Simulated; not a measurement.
**ZrS$_{2}$: a changed input and its effect**

System: ZrS$_{2}$ (C2/m, 6 atoms in the cell).
Method of run A: DFT PBEsol, scalar-relativistic, plane waves, PAW, no spin polarisation.

The structure derives from an entry of the Crystallography Open Database. Text and figures count atoms from 1; the logs count them from 0 in places.

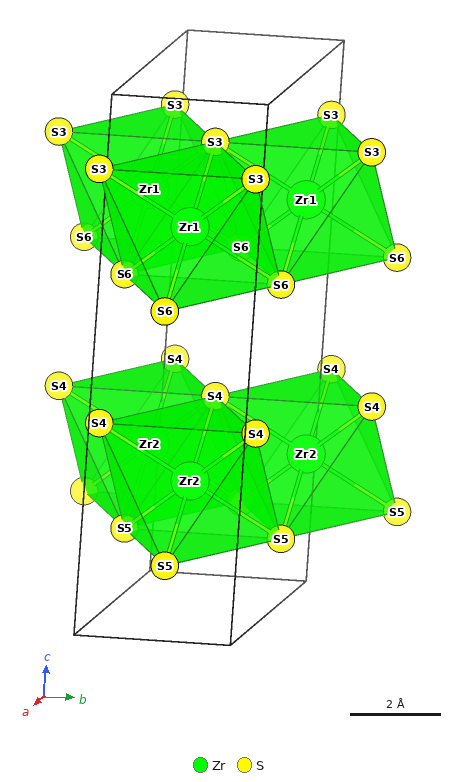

Figure 1. The structure (polyhedral view of the cell 2 times as large as that of the calculation, set on its symmetry axes, seen slightly off an axis; polyhedra are completed across the faces of the cell; atoms are numbered from 1 in the order of the input). An atom can appear more than once, as a periodic image.

### Input file, run A
```yaml
crystal:
  lattice:
    - [-3.6299990406, 0.0, 0.0]
    - [-1.8149995203, -3.1436713848, 0.0]
    - [-2.7224992804, -1.5718356924, 11.7]
  atoms:
    - { symbol: Zr, position: [-0.375, -0.375, 0.75] }
    - { symbol: Zr, position: [-0.125, -0.125, 0.25] }
    - { symbol: S, position: [-0.1039666667, -0.1039666667, 0.8746] }
    - { symbol: S, position: [0.1460333333, 0.1460333333, 0.3746] }
    - { symbol: S, position: [0.6039666667, 0.6039666667, 0.1254] }
    - { symbol: S, position: [0.3539666667, 0.3539666667, 0.6254] }
basis:
  ecutwfc: 420
kpoints:
  mp_grid: { grid: [8, 8, 3] }
hamiltonian:
  xc: pbesol
scf:
  occupations: { method: gaussian, width: 0.05 }
output:
  forces: true
  stress: true
  eigenvalues: true
```

Launched with:
```bash
dft run input.yaml --threads 2 --pin off --max-ram 5120MiB --backend cpu --events-out ev --progress --plain --runs-dir out
```

Hardware: 2 threads of Arm Neoverse V1, 24 GiB of memory available, shared host.

### Output, shortened to warnings, some set-up lines, iterations and results (run A)
```
Basis set: ecut = 420 eV, 2571 PW (Γ), exchange–correlation on 50×50×162 points (8 copies of the dense FFT grid, shifted against one another)
Symmetry: 4 space group operations
k-points: 57 of 192
Initial density: superposition of atomic densities (neutral atoms: chi_scale 0, normalization atom), corrected by the library's trained network
[...]
SCF iter   1: F=—  HF=-11806.258128 eV  |F-HF|=—  |Δ(HF+E_count)|=         —  Δρ=5.16e-3  dr2=7.58e-2  ethr=1.77e-3  ⟨swp⟩=5.9  Hψ=7618  notcnv=0
SCF iter   2: F=—  HF=-11806.243293 eV  |F-HF|=—  |Δ(HF+E_count)|=   1.48e-2  Δρ=1.73e-3  dr2=4.27e-3  ethr=1.58e-4  ⟨swp⟩=2.6  Hψ=2781  notcnv=0  defer=40
SCF iter   3: F=—  HF=-11806.242850 eV  |F-HF|=—  |Δ(HF+E_count)|=   4.43e-4  Δρ=8.22e-4  dr2=9.50e-4  ethr=8.90e-6  ⟨swp⟩=2.1  Hψ=2758  notcnv=0  defer=14
SCF iter   4: F=—  HF=-11806.242846 eV  |F-HF|=—  |Δ(HF+E_count)|=   4.46e-6  Δρ=1.33e-4  dr2=3.40e-5  ethr=1.98e-6  ⟨swp⟩=2.8  Hψ=3160  notcnv=0  defer=14
SCF iter   5: F=—  HF=-11806.242870 eV  |F-HF|=—  |Δ(HF+E_count)|=   2.41e-5  Δρ=5.70e-5  dr2=1.80e-5  ethr=7.09e-8  ⟨swp⟩=2.0  Hψ=2471  notcnv=0  defer=14
SCF iter   6: F=—  HF=-11806.242871 eV  |F-HF|=—  |Δ(HF+E_count)|=   1.17e-6  Δρ=2.01e-5  dr2=1.09e-6  ethr=3.74e-8  ⟨swp⟩=2.0  Hψ=2162  notcnv=0  defer=14
SCF iter   7: F=-11806.242872 eV  HF=-11806.242872 eV  |F-HF|=5.41e-8  |Δ(HF+E_count)|=   1.21e-6  Δρ=4.55e-6  dr2=4.87e-8  ethr=2.08e-10  ⟨swp⟩=6.2  Hψ=7398  notcnv=0
SCF 1 converged in 7 iterations: F = -11806.242872 eV  dr2 = 4.87e-8
SCF converged after 7 iterations
Free energy (F): -11806.242872 eV
Harris-Foulkes:  -11806.242872 eV  (|F-HF|=5.41e-8)
Internal energy: -11806.242872 eV  (E = F + TS)
E sigma→0 (E₀):  -11806.242872 eV
Fermi energy:    7.682679 eV
--- Per-component energies (eV) ---
  E_band       = -320.454866
  E_kinetic    = 1093.629029
  E_local      = -2565.412422  (includes V_loc(G=0)·N_el)
  E_nonlocal   = 273.488253
  E_hartree    = 895.685225
  E_xc         = -707.202097
  E_vxc        = -732.349962  (∫ρ·V_xc dr)
  E_paw        = -8135.475302  (= ΣΔE_a)
  E_vpaw       = -181.182497  (= ΣTr[D̂ρ^β])
  E_aug_tail   = 0.000051  (compensation charges beyond the density's cutoff)
  E_ewald      = -2661.534848
  E_core_change = 0.579238  (= ΣΔE_core)
  E_smearing   = -0.000000  (= −TS)
  E_closure    = -0.000000  (closes the sum)
  Σ components = -11806.242872   (vs F -11806.242872, Δ=0.00e0)
--- Forces (eV/Å), atoms counted from 1 ---
  atom   1  Zr     0.00548128     0.00316462    -0.01310605
  atom   2  Zr    -0.00548128    -0.00316462     0.01310605
  atom   3  S     -0.04828812    -0.02787916    -0.25942157
  atom   4  S      0.01338261     0.00772645    -0.07537405
  atom   5  S      0.04828812     0.02787916     0.25942157
  atom   6  S     -0.01338261    -0.00772645     0.07537405
  max |Σ_I F_I| component: 2.78e-17 eV/Å
--- Stress (GPa, compression-positive) ---
       -0.318651       0.028898       0.278366
        0.028898      -0.352020       0.160715
        0.278366       0.160715       0.365867
  P = ⅓ Tr σ = -0.1016 GPa (-1.016 kbar)
```

For run B the input was changed thus:
```diff
+  symmetry: { detect: false }
+  dispersion: d3bj
+  hubbard: { sites: [{ species: Zr, l: d, u_eff: 5.0 }], double_counting: fll }
```

How does run B compare with run A?

The total energies belong to different models, so their difference says nothing on which is more stable or more accurate. The gap on the mesh goes from 0.53 to 1.35 eV. The pressure goes from −0.10 to 2.51 GPa. The largest force goes from 0.265 to 0.230 eV/Å. The SCF takes 9 iterations against 7. The irreducible k-points go from 57 to 98. On the same kind of shared host run B took about 3.1 times as long. The two runs start from different initial densities, which also moves the count.

### Output, shortened to warnings, some set-up lines, iterations and results (run B)
```
Basis set: ecut = 420 eV, 2571 PW (Γ), exchange–correlation on 50×50×162 points (8 copies of the dense FFT grid, shifted against one another)
Symmetry: 1 space group operations
k-points: 98 of 192 (time reversal used)
Initial density: superposition of atomic densities (chi_scale 0.1, normalization cell, long waves of neutral atoms under a Hubbard term (reshape's long-wave potential 0.06 eV rms, cloud 2.80 Å wide))
[...]
SCF iter   1: F=—  HF=-11800.015854 eV  |F-HF|=—  |Δ(HF+E_count)|=         —  Δρ=4.42e-2  dr2=5.54e0  ethr=3.10e-3  ⟨swp⟩=6.0  Hψ=13266  notcnv=0
SCF iter   2: F=—  HF=-11799.145144 eV  |F-HF|=—  |Δ(HF+E_count)|=   8.71e-1  Δρ=2.26e-2  dr2=1.35e0  ethr=3.10e-3  ⟨swp⟩=2.0  Hψ=5275  notcnv=0  defer=117
SCF iter   3: F=—  HF=-11799.006779 eV  |F-HF|=—  |Δ(HF+E_count)|=   1.38e-1  Δρ=5.19e-3  dr2=3.82e-2  ethr=2.82e-3  ⟨swp⟩=2.0  Hψ=4633  notcnv=0  defer=155
SCF iter   4: F=—  HF=-11799.016466 eV  |F-HF|=—  |Δ(HF+E_count)|=   9.69e-3  Δρ=1.09e-3  dr2=3.23e-3  ethr=7.95e-5  ⟨swp⟩=2.0  Hψ=4453  notcnv=0  defer=175
SCF iter   5: F=—  HF=-11799.017499 eV  |F-HF|=—  |Δ(HF+E_count)|=   1.03e-3  Δρ=4.44e-4  dr2=7.65e-4  ethr=6.73e-6  ⟨swp⟩=2.0  Hψ=4313  notcnv=0  defer=175
SCF iter   6: F=—  HF=-11799.017862 eV  |F-HF|=—  |Δ(HF+E_count)|=   3.63e-4  Δρ=2.18e-4  dr2=1.38e-4  ethr=1.59e-6  ⟨swp⟩=2.0  Hψ=3933  notcnv=0  defer=175
SCF iter   7: F=—  HF=-11799.017928 eV  |F-HF|=—  |Δ(HF+E_count)|=   6.57e-5  Δρ=7.58e-5  dr2=2.30e-5  ethr=2.88e-7  ⟨swp⟩=2.0  Hψ=3945  notcnv=0  defer=175
SCF iter   8: F=—  HF=-11799.017940 eV  |F-HF|=—  |Δ(HF+E_count)|=   1.28e-5  Δρ=1.38e-5  dr2=5.41e-7  ethr=4.79e-8  ⟨swp⟩=2.0  Hψ=4128  notcnv=0  defer=175
SCF iter   9: F=-11799.017941 eV  HF=-11799.017941 eV  |F-HF|=1.09e-8  |Δ(HF+E_count)|=   6.66e-7  Δρ=3.77e-6  dr2=3.34e-8  ethr=2.08e-10  ⟨swp⟩=11.4  Hψ=14027  notcnv=0
SCF 1 converged in 9 iterations: F = -11799.017941 eV  dr2 = 3.34e-8
SCF converged after 9 iterations
Free energy (F): -11799.017941 eV
Harris-Foulkes:  -11799.017941 eV  (|F-HF|=1.09e-8)
Internal energy: -11799.017941 eV  (E = F + TS)
E sigma→0 (E₀):  -11799.017941 eV
Fermi energy:    8.341032 eV
--- Per-component energies (eV) ---
  E_band       = -323.438203
  E_kinetic    = 1096.305827
  E_local      = -2556.174182  (includes V_loc(G=0)·N_el)
  E_nonlocal   = 271.667047
  E_hartree    = 887.209748
  E_xc         = -708.971715
  E_vxc        = -734.493001  (∫ρ·V_xc dr)
  E_hubbard    = 8.600793  (on-site DFT+U / exact-exchange correction)
  E_vhub       = 5.074981  (the Hubbard potential's part of the band-sum identity)
  E_paw        = -8134.760105  (= ΣΔE_a)
  E_vpaw       = -180.234151  (= ΣTr[D̂ρ^β])
  E_aug_tail   = 0.000049  (compensation charges beyond the density's cutoff)
  E_ewald      = -2661.534848
  E_disp       = -1.939794  (pairwise vdW)
  E_core_change = 0.579238  (= ΣΔE_core)
  E_smearing   = -0.000000  (= −TS)
  E_closure    = -0.000000  (closes the sum)
  Σ components = -11799.017941   (vs F -11799.017941, Δ=0.00e0)
--- Forces (eV/Å), atoms counted from 1 ---
  atom   1  Zr     0.00239018     0.00137992    -0.03270864
  atom   2  Zr    -0.00239045    -0.00137975     0.03270854
  atom   3  S     -0.08448741    -0.04877879     0.01160595
  atom   4  S      0.01338648     0.00772856     0.22989582
  atom   5  S      0.08448750     0.04877874    -0.01160593
  atom   6  S     -0.01338639    -0.00772862    -0.22989589
  max |Σ_I F_I| component: 1.54e-7 eV/Å
--- Stress (GPa, compression-positive) ---
        3.500136       0.091191       0.425807
        0.091191       3.394838       0.245840
        0.425807       0.245840       0.636302
  P = ⅓ Tr σ = 2.5104 GPa (25.104 kbar)
Occupation matrices written to [file]
```

### The two runs side by side

| quantity | run A | run B |
| --- | --- | --- |
| outcome | converged | converged |
| free energy per atom (eV) | −1967.7071 | −1966.5030 |
| gap on the mesh (eV) | 0.53 | 1.35 |
| pressure (GPa) | −0.10 | 2.51 |
| largest force (eV/Å) | 0.265 | 0.230 |
| SCF iterations | 7 | 9 |
| irreducible k-points | 57 | 98 |
| plane waves at Γ | 2571 | 2571 |
| wall time (shared host) | 7.8 s | 24 s |
